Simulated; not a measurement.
System: zincblende BP, space group F-43m, 2 atoms in the primitive cell, in a cell relaxed beforehand; cubic a = 4.520 Å. Here the cell is stretched along z by ±0.5 %, with x and y held, and the atoms are carried along without relaxing. Level of theory: PBEsol, all-electron LAPW, no spin polarisation, no spin-orbit coupling, 8×8×8 k mesh, fixed occupations.

Unstrained, the conduction levels that are followed lie 1.12 eV (Δ) and 1.21 eV (X) above the valence top at Γ.

### How will the band edges respond?

For each 1 % of strain: +99 meV at Δ [001], −29 meV at Δ [100]/[010], +93 meV at X [001] and −18 meV at X [100]/[010]. For the Δ valleys E[001] − E[100] = Ξu (εzz − εxx), and the splitting is +128 meV for 1 %, so Ξu = 12.8 eV. For the X levels E[001] − E[100] = Ξu (εzz − εxx), and the splitting is +111 meV for 1 %, so Ξu = 11.1 eV. The threefold valence top splits at 98 meV for each 1 % of strain; under tension the single level lies below the pair. With E(single) − E(pair) = 3b (εzz − εxx), b = −3.28 eV.

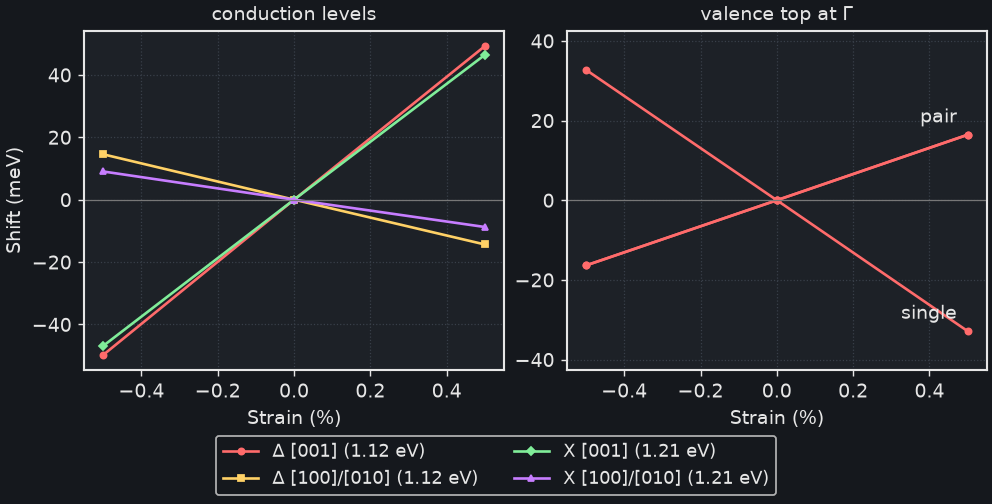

Shifts of the lowest conduction level at the points named, against the centre of the valence top at Γ (unstrained energies in the legend), and the splitting of that top about its centre. Directions are on the cubic axes. Δ is the valley on the line from Γ to X. The lowest empty level at Γ is degenerate or close to the next one, and isn't followed.

LDA, GGA and most meta-GGA functionals understate gaps. Spin-orbit coupling, left out here, splits this threefold top even without strain.

Time and hardware: 3 timed runs behind this (inputs of 2 atoms) took 4.3 to 8.3 s of wall time each, on one thread of Intel Xeon Platinum 8488C (Sapphire Rapids). Launch command: `dft run input.yaml --threads 1 --pin off --max-ram 3072MiB --backend cpu --events-out ev --progress --plain --runs-dir out`. The hosts were shared with other jobs. The program was a development build.
